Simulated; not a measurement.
# From Ru to Hf

System: Ru (P6/mmm, 3 atoms in the cell).
Method of run 1: DFT PBEsol, scalar-relativistic, plane waves, PAW, no spin polarisation.
System of run 2: Hf (3 atoms in the cell).

On run 1: The structure was made by swapping elements on the sites of another compound; it need not be a known phase. On run 2: The structure derives from a Materials Project entry. Text and figures count atoms from 1; the logs count them from 0 in places.

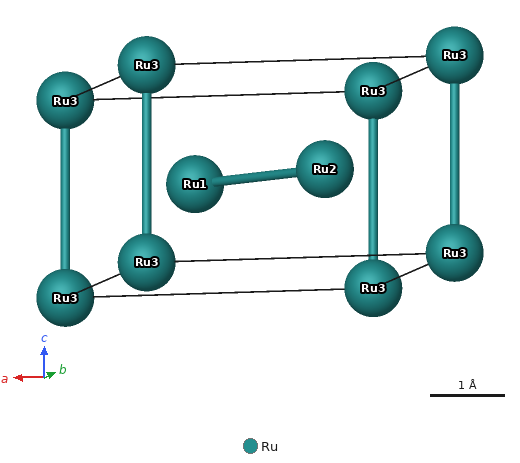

**Figure 1.** The starting structure (ball-and-stick view of the cell of the calculation, seen at an oblique angle; atoms are numbered from 1 in the order of the input).

## Input, run 1
```yaml
crystal:
  lattice:
    - [4.3397903648, 0.0, 0.0]
    - [-2.1698951824, 3.758368703, 0.0]
    - [0.0, 0.0, 2.7005104578]
  atoms:
    - { symbol: Ru, position: [0.6666666667, 0.3333333333, 0.5] }
    - { symbol: Ru, position: [0.3333333333, 0.6666666667, 0.5] }
    - { symbol: Ru, position: [0.0, 0.0, 0.0] }
basis:
  ecutwfc: 420
kpoints:
  mp_grid: { grid: [6, 6, 8] }
hamiltonian:
  xc: pbesol
scf:
  occupations: { method: gaussian, width: 0.1 }
output:
  forces: true
  stress: true
  eigenvalues: true
relax:
  adjacent_minimum: "off"
  f_tol: 0.05
  max_steps: 60
  cell: { stress_tol: 0.5 }
```

Launched with:
```bash
dft run input.yaml --threads 1 --pin off --max-ram 2560MiB --backend cpu --events-out ev --progress --plain --runs-dir out
```

Hardware: 1 thread of Intel Xeon (Granite Rapids), 176 GiB of memory available, shared host.

## Output, shortened to warnings, some set-up lines, iterations and results (run 1)
```
Basis set: ecut = 420 eV, 903 PW (Γ), exchange–correlation on 60×60×40 points (8 copies of the dense FFT grid, shifted against one another)
Symmetry: 24 space group operations
k-points: 35 of 288
Initial density: superposition of atomic densities (neutral atoms: chi_scale 0, normalization atom), corrected by the library's trained network
[...]
SCF iter   1: F=—  HF=-17448.475639 eV  |F-HF|=—  |Δ(HF+E_count)|=         —  Δρ=1.28e-2  dr2=5.56e-2  ethr=1.77e-3  ⟨swp⟩=4.8  Hψ=3599  notcnv=0
SCF iter   2: F=—  HF=-17448.468222 eV  |F-HF|=—  |Δ(HF+E_count)|=   7.42e-3  Δρ=6.68e-3  dr2=1.88e-2  ethr=1.16e-4  ⟨swp⟩=2.1  Hψ=1791  notcnv=0
SCF iter   3: F=—  HF=-17448.465256 eV  |F-HF|=—  |Δ(HF+E_count)|=   2.97e-3  Δρ=7.76e-4  dr2=2.54e-4  ethr=3.91e-5  ⟨swp⟩=2.1  Hψ=1340  notcnv=0  defer=1
SCF iter   4: F=—  HF=-17448.465249 eV  |F-HF|=—  |Δ(HF+E_count)|=   6.72e-6  Δρ=1.62e-4  dr2=1.41e-5  ethr=5.29e-7  ⟨swp⟩=2.1  Hψ=1778  notcnv=0  defer=1
SCF iter   5: F=—  HF=-17448.465253 eV  |F-HF|=—  |Δ(HF+E_count)|=   3.59e-6  Δρ=3.88e-5  dr2=4.03e-7  ethr=2.95e-8  ⟨swp⟩=2.0  Hψ=1507  notcnv=0  defer=1
[... 30 lines ...]
SCF iter   4: F=-17448.679029 eV  HF=-17448.679029 eV  |F-HF|=3.64e-10  |Δ(HF+E_count)|=   3.63e-9  Δρ=2.42e-6  dr2=4.72e-10  ethr=4.54e-11  ⟨swp⟩=2.0  Hψ=1839  notcnv=0
SCF iter   5: F=-17448.679029 eV  HF=-17448.679029 eV  |F-HF|=3.27e-11  |Δ(HF+E_count)|=  4.73e-10  Δρ=3.33e-7  dr2=3.87e-11  ethr=1.00e-12  ⟨swp⟩=1.3  Hψ=1216  notcnv=0
SCF iter   6: F=-17448.679029 eV  HF=-17448.679029 eV  |F-HF|=0.00e0  |Δ(HF+E_count)|=  3.64e-12  Δρ=2.53e-8  dr2=9.90e-14  ethr=1.00e-12  ⟨swp⟩=2.0  Hψ=2624  notcnv=0
SCF 5 converged in 6 iterations: F = -17448.679029 eV  dr2 = 9.90e-14
relax step   5: F+E_penalty+E_count = -17448.67902919 eV  Δ(F+E_penalty+E_count) = +1.082e-3 eV  max|allowed force component| = 2.483e-16 eV/Å  Δτ_max = 0.0000 Å  P = +0.100 …
basis re-selected at this cell: Δ(F+E_penalty+E_count) = +1.082e-3 eV, ΔP = +0.034 GPa vs the last step (what re-selecting the basis moved, of the pressure what is left beyond the Pulay correction that the steps carried, after the strain that the cell walked since its last selection, with what the …
SCF converged after 6 iterations
Free energy (F): -17448.679029 eV
Harris-Foulkes:  -17448.679029 eV  (|F-HF|=0.00e0)
Internal energy: -17448.655609 eV  (E = F + TS)
E sigma→0 (E₀):  -17448.667319 eV
Entropy (-TS):   -0.023421 eV (-7.807 meV/atom)
Fermi energy:    23.428880 eV
--- Per-component energies (eV) ---
  E_band       = -169.621389
  E_kinetic    = 1543.878537
  E_local      = -3815.022675  (includes V_loc(G=0)·N_el)
  E_nonlocal   = 1035.547414
  E_hartree    = 1225.076572
  E_xc         = -568.646229
  E_vxc        = -716.342447  (∫ρ·V_xc dr)
  E_paw        = -10198.752350  (= ΣΔE_a)
  E_vpaw       = -667.834817  (= ΣTr[D̂ρ^β])
  E_aug_tail   = -0.000543  (compensation charges beyond the density's cutoff)
  E_ewald      = -6671.496223
  E_core_change = 0.759888  (= ΣΔE_core)
  E_smearing   = -0.023421  (= −TS)
  E_closure    = 0.000000  (closes the sum)
  Σ components = -17448.679029   (vs F -17448.679029, Δ=0.00e0)
--- Forces (eV/Å), atoms counted from 1 ---
  atom   1  Ru    -0.00000000     0.00000000     0.00000000
  atom   2  Ru     0.00000000    -0.00000000     0.00000000
  atom   3  Ru    -0.00000000     0.00000000     0.00000000
  max |Σ_I F_I| component: 9.25e-18 eV/Å
--- Stress (GPa, compression-positive) ---
        0.029363      -0.000000       0.000000
       -0.000000       0.029363       0.000000
        0.000000       0.000000       0.242484
  P = ⅓ Tr σ = 0.1004 GPa (1.004 kbar)
--- Relaxed structure (4 steps of the walk, 3 accepted, 1 SCFs on fresh bases) ---
  F+E_penalty+E_count = -17448.67902919 eV   max|allowed force component| = 2.483e-16 eV/Å   (the final SCF, on the basis selected at the relaxed cell)
  cell:  # Å, volume = 40.9129 Å³
    - [4.2279547957636145, -6.106295434068397e-35, 0.0]
    - [-2.1139773978818073, 3.661516259183538, -3.2775117767794817e-18]
[...]
```

The input of run 2 differs as follows (lines with − go, lines with + come):
```diff
-    - [4.3397903648, 0.0, 0.0]
-    - [-2.1698951824, 3.758368703, 0.0]
-    - [0.0, 0.0, 2.7005104578]
+    - [4.962329544, 0.0, 0.0]
+    - [-2.481164772, 4.297503447, 0.0]
+    - [0.0, 0.0, 3.08623225]
-    - { symbol: Ru, position: [0.6666666667, 0.3333333333, 0.5] }
-    - { symbol: Ru, position: [0.3333333333, 0.6666666667, 0.5] }
-    - { symbol: Ru, position: [0.0, 0.0, 0.0] }
+    - { symbol: Hf, position: [0.66666667, 0.33333333, 0.5] }
+    - { symbol: Hf, position: [0.33333333, 0.66666667, 0.5] }
+    - { symbol: Hf, position: [0.0, 0.0, 0.0] }
-  mp_grid: { grid: [6, 6, 8] }
+  mp_grid: { grid: [12, 12, 14] }
+  write_density: true
+  write_potential: true
+  elf: true
+  volumetric_format: npy
-  f_tol: 0.05
-  max_steps: 60
-  cell: { stress_tol: 0.5 }
+  f_tol: 0.005
+  max_steps: 80
+  cell: { stress_tol: 0.05 }
```

Predict how the results change.

The total energies belong to different systems, so their difference says nothing on which is more stable or more accurate. The volume per atom goes from 13.64 to 21.38 Å³. The SCF takes 37 iterations over all geometry steps against 30. The irreducible k-points go from 35 to 152. On the same kind of shared host run 2 took about 11 times as long.

## Output, shortened to warnings, some set-up lines, iterations and results (run 2)
```
Basis set: ecut = 420 eV, 1301 PW (Γ), exchange–correlation on 72×72×48 points (8 copies of the dense FFT grid, shifted against one another)
Symmetry: 24 space group operations
k-points: 152 of 2016
Initial density: superposition of atomic densities (neutral atoms: chi_scale 0, normalization atom), corrected by the library's trained network
[...]
SCF iter   1: F=—  HF=-46794.008493 eV  |F-HF|=—  |Δ(HF+E_count)|=         —  Δρ=1.15e-2  dr2=2.59e-1  ethr=1.77e-3  ⟨swp⟩=4.8  Hψ=21212  notcnv=0
SCF iter   2: F=—  HF=-46793.973061 eV  |F-HF|=—  |Δ(HF+E_count)|=   3.54e-2  Δρ=4.68e-3  dr2=3.23e-2  ethr=3.32e-4  ⟨swp⟩=1.1  Hψ=8373  notcnv=0  defer=23
SCF iter   3: F=—  HF=-46793.967672 eV  |F-HF|=—  |Δ(HF+E_count)|=   5.39e-3  Δρ=1.74e-3  dr2=3.52e-3  ethr=4.14e-5  ⟨swp⟩=2.0  Hψ=10835  notcnv=0  defer=25
SCF iter   4: F=—  HF=-46793.965722 eV  |F-HF|=—  |Δ(HF+E_count)|=   1.95e-3  Δρ=9.98e-4  dr2=9.72e-4  ethr=4.51e-6  ⟨swp⟩=2.0  Hψ=12741  notcnv=0  defer=25
SCF iter   5: F=—  HF=-46793.965669 eV  |F-HF|=—  |Δ(HF+E_count)|=   5.22e-5  Δρ=3.61e-4  dr2=8.86e-5  ethr=1.25e-6  ⟨swp⟩=2.0  Hψ=12732  notcnv=0  defer=25
[... 37 lines ...]
SCF iter   5: F=—  HF=-46793.980485 eV  |F-HF|=—  |Δ(HF+E_count)|=  2.40e-10  Δρ=5.05e-7  dr2=2.12e-10  ethr=1.00e-12  ⟨swp⟩=2.1  Hψ=13100  notcnv=0
SCF iter   6: F=—  HF=-46793.980485 eV  |F-HF|=—  |Δ(HF+E_count)|=  1.46e-10  Δρ=3.24e-7  dr2=4.64e-11  ethr=1.00e-12  ⟨swp⟩=2.2  Hψ=12862  notcnv=0
SCF iter   7: F=-46793.980485 eV  HF=-46793.980485 eV  |F-HF|=7.28e-12  |Δ(HF+E_count)|=  2.18e-11  Δρ=6.07e-8  dr2=3.84e-12  ethr=1.00e-12  ⟨swp⟩=6.8  Hψ=38673  notcnv=0
SCF 5 converged in 7 iterations: F = -46793.980485 eV  dr2 = 3.84e-12
relax step   5: F+E_penalty+E_count = -46793.98048466 eV  Δ(F+E_penalty+E_count) = +4.379e-4 eV  max|allowed force component| = 7.401e-17 eV/Å  Δτ_max = 0.0000 Å  P = +0.006 …
basis re-selected at this cell: Δ(F+E_penalty+E_count) = +4.379e-4 eV, ΔP = +0.001 GPa vs the last step (what re-selecting the basis moved, of the pressure what is left beyond the Pulay correction that the steps carried, after the strain that the cell walked since its last selection, with what the …
SCF converged after 7 iterations
Free energy (F): -46793.980485 eV
Harris-Foulkes:  -46793.980485 eV  (|F-HF|=7.28e-12)
Internal energy: -46793.968095 eV  (E = F + TS)
E sigma→0 (E₀):  -46793.974290 eV
Entropy (-TS):   -0.012390 eV (-4.130 meV/atom)
Fermi energy:    20.548288 eV
--- Per-component energies (eV) ---
  E_band       = 178.523447
  E_kinetic    = 1278.144753
  E_local      = -14915.656544  (includes V_loc(G=0)·N_el)
  E_nonlocal   = -3715.744418
  E_hartree    = 7038.566764
  E_xc         = -894.819876
  E_vxc        = -799.976400  (∫ρ·V_xc dr)
  E_paw        = -20422.953250  (= ΣΔE_a)
  E_vpaw       = 4254.622639  (= ΣTr[D̂ρ^β])
  E_aug_tail   = -0.000004  (compensation charges beyond the density's cutoff)
  E_ewald      = -15165.258795
  E_core_change = 3.753275  (= ΣΔE_core)
  E_smearing   = -0.012390  (= −TS)
  E_closure    = -0.000000  (closes the sum)
  Σ components = -46793.980485   (vs F -46793.980485, Δ=0.00e0)
--- Forces (eV/Å), atoms counted from 1 ---
  atom   1  Hf    -0.00000000    -0.00000000     0.00000000
  atom   2  Hf    -0.00000000     0.00000000     0.00000000
  atom   3  Hf    -0.00000000     0.00000000     0.00000000
  max |Σ_I F_I| component: 5.55e-17 eV/Å
--- Stress (GPa, compression-positive) ---
        0.006047       0.000000       0.000000
        0.000000       0.006047       0.000000
        0.000000       0.000000       0.004561
  P = ⅓ Tr σ = 0.0056 GPa (0.056 kbar)
--- Relaxed structure (4 steps of the walk, 3 accepted, 1 SCFs on fresh bases) ---
  F+E_penalty+E_count = -46793.98048466 eV   max|allowed force component| = 7.401e-17 eV/Å   (the final SCF, on the basis selected at the relaxed cell)
  cell:  # Å, volume = 64.1498 Å³
    - [4.919215624832568, 0.0, 0.0]
    - [-2.459607812416284, 4.260165697798344, 0.0]
    - [0.0, 0.0, 3.0610679600290176]
  atoms:
    - { symbol: Hf, position: [0.6666666666666666, 0.3333333333333333, 0.5] }
    - { symbol: Hf, position: [0.3333333333333333, 0.6666666666666666, 0.5] }
[...]
```

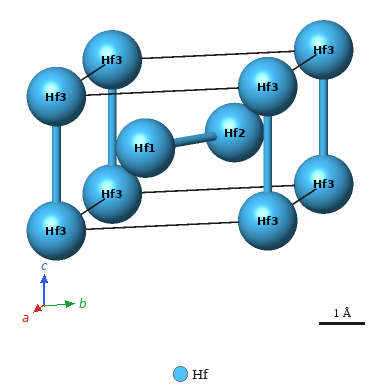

**Figure 2.** The input structure of run 2 (ball-and-stick view of the cell of the calculation, seen slightly off an axis; atoms are numbered from 1 in the order of the input).

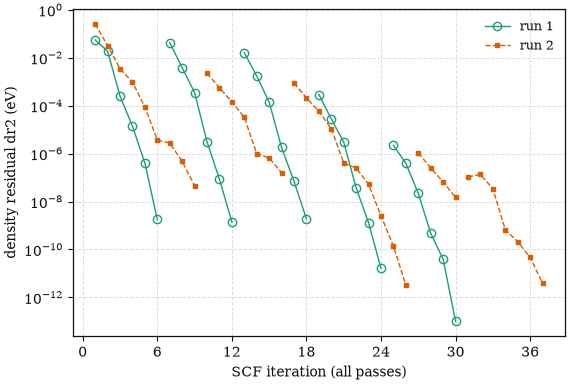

**Figure 3.** Convergence of the two runs: density residual dr2 against the SCF iteration. A break in a curve parts two SCF passes. Run 1 takes 30 iterations in all, and run 2 takes 37.

## The two runs side by side

| quantity | run 1 | run 2 |
| --- | --- | --- |
| outcome | converged | converged |
| free energy per atom (eV) | −5816.2263 | −15597.9935 |
| energy per atom, smearing taken to zero (eV) | −5816.2224 | −15597.9914 |
| gap on the mesh (eV) | 0.00 | 0.00 |
| pressure (GPa) | 0.10 | 0.01 |
| volume per atom (Å³) | 13.64 | 21.38 |
| largest force (eV/Å) | 0.000 | 0.000 |
| SCF iterations | 30 | 37 |
| irreducible k-points | 35 | 152 |
| wall time (shared host) | 6.9 s | 77 s |

For run 2: Spin–orbit coupling is left out, which matters for Hf.
